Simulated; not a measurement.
System: Ba2NCl, space group R-3m (No. 166), 4 atoms in the primitive cell, relaxed with r2SCAN; a = 4.103 Å, c = 22.870 Å (hexagonal axes). Starting point: r2SCAN, built-in PAW set, no spin polarisation, no spin-orbit coupling, 4×4×4 k mesh, 500 eV cutoff, fixed occupations. Many-body step: G0W0 with empty bands 180, screening cutoff 80 eV and frequency treatment contour deformation.

In r2SCAN the smallest gap over these k points is 1.26 eV, with direct gaps of 1.26 eV at F, 1.96 eV at L and 2.86 eV at Γ.

What does G0W0 give?

Over the k points that were corrected, the smallest gap goes from 1.26 eV in r2SCAN (direct at F) to 1.79 eV in G0W0 (direct at F), a change of +0.53 eV (+42 %). Counted from the valence top, the lowest empty level moves by +0.53 eV at F, +0.56 eV at L and +0.33 eV at Γ; over the 12 points that were corrected the shifts run from +0.33 to +0.61 eV: a spread of 0.28 eV on a mean of 0.54 eV, so one scissor shift doesn't describe this level. Only two empty levels a point were corrected, so a higher one could drop under them. The quasiparticle weight (renormalisation factor) lies between 0.72 and 0.81 for the top filled and first empty levels.

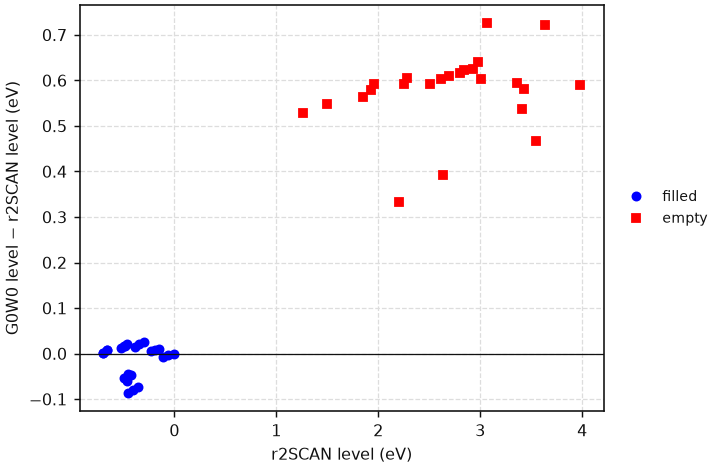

Change of each level from r2SCAN to G0W0 against its r2SCAN energy, both sets counted from their own valence top.

| k point | r2SCAN direct gap (eV) | G0W0 direct gap (eV) |
| --- | --- | --- |
| F | 1.26 | 1.79 |
| L | 1.96 | 2.53 |
| Γ | 2.86 | 3.19 |

The k mesh is coarse (spacing up to 0.45 Å⁻¹), so the values aren't converged. The PAW data sets were made with another functional. The cell comes from a database of computed structures, and whether it is the stable form of this composition wasn't checked. Bands, cutoffs and mesh are finite, so these values aren't at the basis limit.

Run time: the run behind this (4 atoms in its input) needed 3.4 min (wall time) on 2 threads of Arm Neoverse V1, with a peak memory of 1.2 GiB. The command was `dft run input.yaml --threads 2 --pin off --max-ram 3686MiB --backend cpu --events-out ev --progress --plain --runs-dir out`. The host was shared, and the program was a development build.
